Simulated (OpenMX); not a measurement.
Consider InTe.

```
CELL_PARAMETERS angstrom
0.00000 3.08000 -3.08000
6.16000 0.00000 0.00000
0.00000 -3.08000 -3.08000
ATOMIC_POSITIONS crystal
Te 0.00000 0.50000 0.98852
Te 0.50000 0.00000 0.48852
In 0.50000 0.50000 0.50000
In 0.00000 0.00000 0.00000
```

Space group Imm2; changed on purpose from its base cell (atom 1 moved by [0.0, 0.0354, 0.0354] A).

Method: Kohn-Sham DFT of a periodic cell, PBE, OpenMX 2013 PBE set in OpenMX 3.8.5.

Q: What can the converged valence pseudo-density tell about the bonding?

A: In–Te (3.04 Å): the density is about 0.23 e/Å³ at the midpoint.
In–Te (3.12 Å): ρ is about 0.21 e/Å³ halfway.

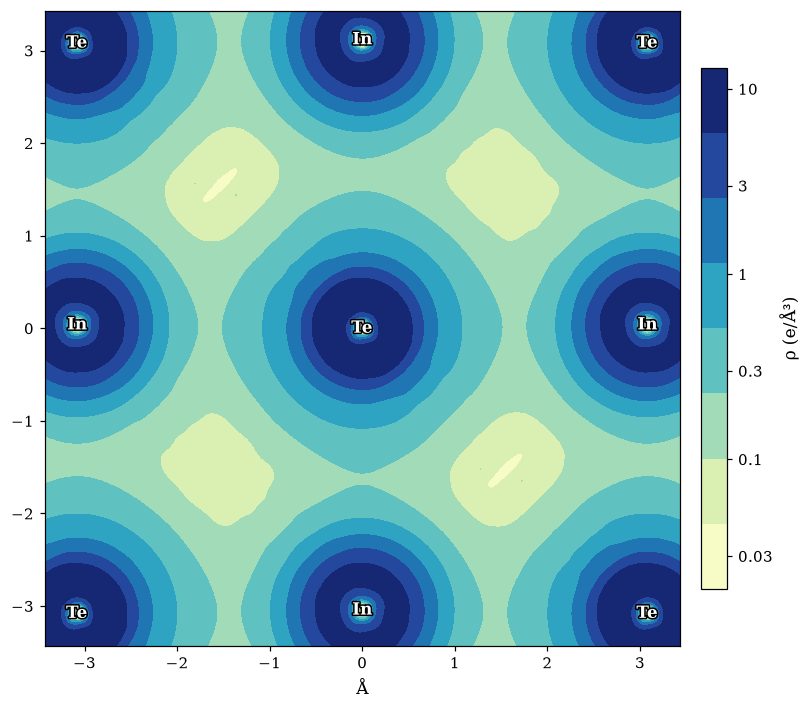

Computed valence pseudo-density on the (101̄) plane of the conventional cell. 

A run of the PBE single point behind this (2 atoms in its input) took 90 s of wall time on one thread of Arm Neoverse V1. Launch command: `openmx InTe.dat -nt 1 > InTe.std`. The host was shared with other jobs, which can slow a run.
